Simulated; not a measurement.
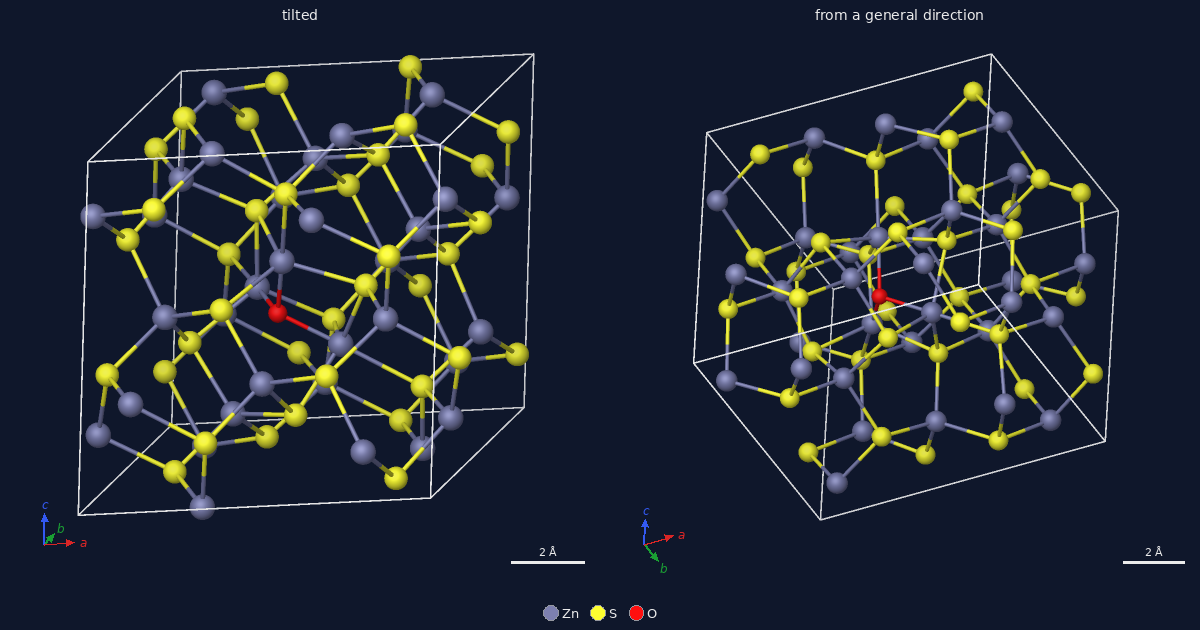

Ball-and-stick representation of a periodic structure, projected slightly off an axis and from a general direction. The wireframe shows the supercell. The host is ZnS, in a cell of 48 sites, and the cell carries a charge of -2.

> Name the defect and give its surroundings.

An interstitial oxygen atom. It is bonded to three Zn in a trigonal pyramidal arrangement at about 2.0 Å.

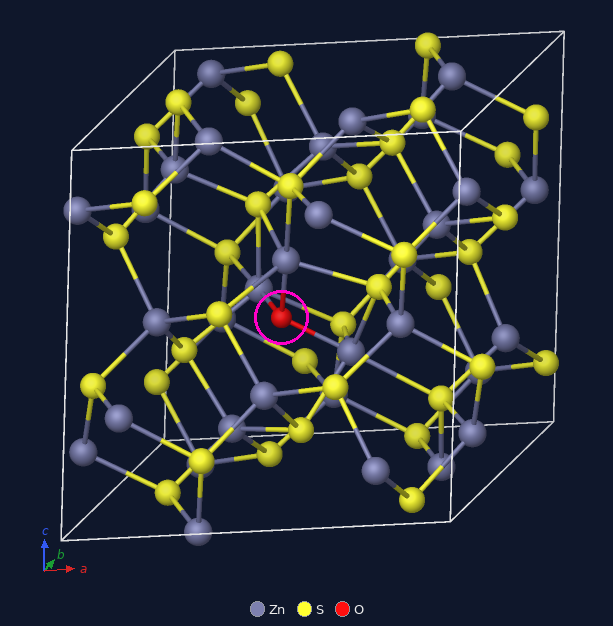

The same cell with a ring at the defect's site.

The atoms were relaxed in the host's cell with DFT PBE, scalar-relativistic, plane waves, PAW.

The PBE relaxation behind this (49 atoms in its input) needed 4.4 min of wall time on 4 threads of Arm Neoverse V1, with a peak memory of 2.7 GiB. The machine was shared, and the program was a development build.
